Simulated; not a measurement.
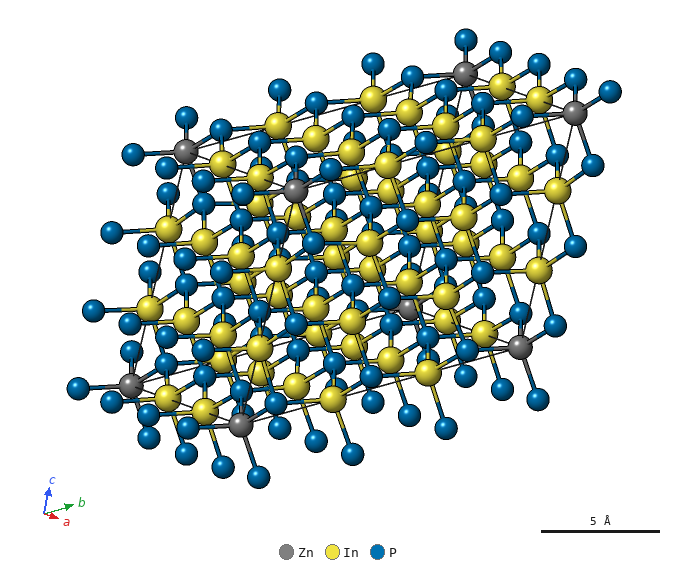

Crystal structure, ball-and-stick style, seen slightly off an axis. Lines trace the edges of the simulation cell. Some atoms of the next cells are drawn as well. Cell: a = 12.643 Å, b = 12.643 Å, c = 12.643 Å, α = 60.00°, β = 60.00°, γ = 60.00°.

Its composition is ZnIn₂₆P₂₇. Atoms per cell: 54 (1 Zn, 26 In, 27 P). Zn is coordinated by four P in a tetrahedral arrangement at about 2.4 Å. Each In atom has four P in a tetrahedral arrangement at about 2.6 Å around it. The bonds build a three-dimensional framework.

The initial geometry was a structure listed in the Materials Project, repeated into a supercell with a point defect put in. The atoms were relaxed in a fixed cell with the program, DFT PBE, scalar-relativistic, plane waves, PAW.

Cost: the PBE relaxation behind this (54 atoms in its input) needed 15 min on 8 threads of Intel Xeon at 2.5 GHz (Skylake/Cascade Lake), with a peak memory of 16 GiB. The host was shared with other jobs. The program was a development build.
